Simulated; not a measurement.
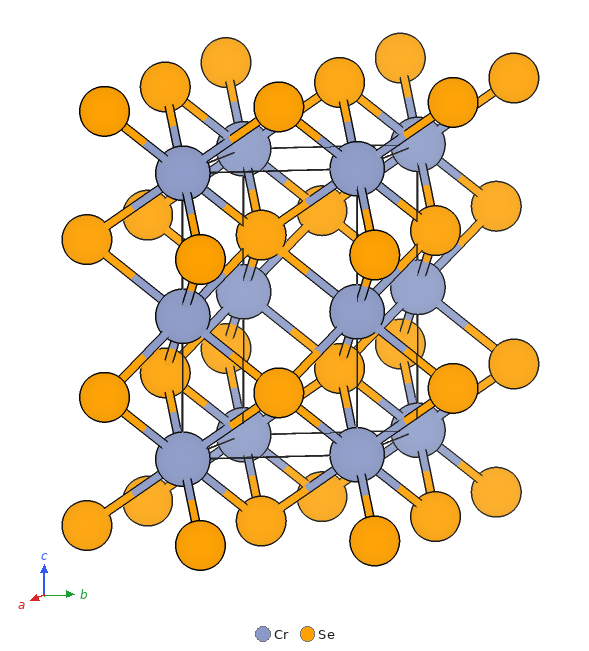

Structure drawing (ball-and-stick), viewed slightly off an axis. The edges of the conventional unit cell are marked. A few atoms beyond the faces are included. Cell: a = 3.684 Å, b = 3.684 Å, c = 6.019 Å, α = 90.00°, β = 90.00°, γ = 120.00°.

State composition, symmetry and coordination.

- The structure is one of CrSe.
- Space group P6_3/mmc (No. 194), lattice primitive hexagonal.
- Prototype: nickel arsenide (NiAs) type.
- The cell has 4 atoms, namely 2 Cr, 2 Se.
- About every Cr there are six Se in an octahedral arrangement at about 2.6 Å. Se is surrounded by six Cr in a distorted trigonal prismatic arrangement at about 2.6 Å. Some metal-metal contacts may not be counted.
- The bonds build a three-dimensional framework.

The initial geometry was a structure as deposited in the Crystallography Open Database. Earlier steps of the study may have refined or changed the cell and positions. It was set up as input for a calculation with the program.

Time and hardware: the PBE cell relaxation behind this (4 atoms in its input) was stopped at its time limit after 3.1 min of wall time on one thread (processor not recorded). The program was a development build.
